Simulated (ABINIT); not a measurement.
System: rocksalt GaN, space group Fm-3m (No. 225), 2 atoms in the primitive cell.

```
Ga N
1.0
     0.00000    2.13524    2.13524
     2.13524    0.00000    2.13524
     2.13524    2.13524    0.00000
Ga N
1 1
Direct
  0.00000 0.00000 0.00000
  0.50000 0.50000 0.50000
```

Level of theory: LDA, JTH PAW LDA v2.0, no spin polarisation, no spin-orbit coupling, 11×11×11 k mesh, 707 eV cutoff; code ABINIT 10.8.3 (patched build).

Predict the main features of the band structure. The path is Γ–X–W–K–Γ–L–U–W–L–K.

The bands leave a gap. The gap along this path is 0.18 eV and indirect, from the valence-band top between K and Γ to the conduction-band bottom at X; the smallest direct gap is 2.42 eV, at Γ. The direct gaps are 4.70 eV at L, 4.89 eV at U and 3.15 eV at X.

LDA, GGA and most meta-GGA functionals understate gaps. The cell is at −14 GPa in this functional. The usual form of GaN is wurtzite.

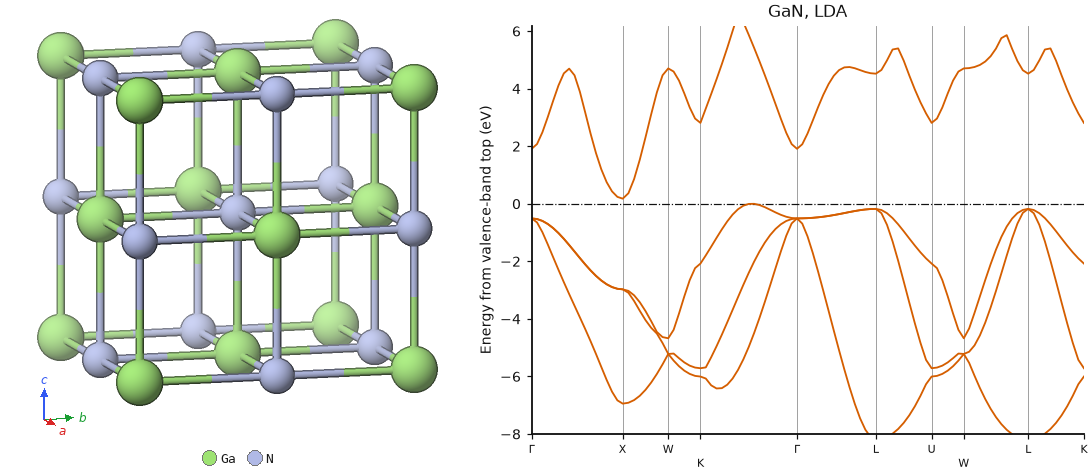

Band structure, beside the structure. Energies are counted from the top of the valence band. The path runs straight from each named point to the next.

Cost: the LDA band structure behind this (2 atoms in its input) took 40 s (wall time) on one thread of Arm Neoverse V2. Launch command: `abinit run.abi > log 2>&1`. The host was shared with other jobs.
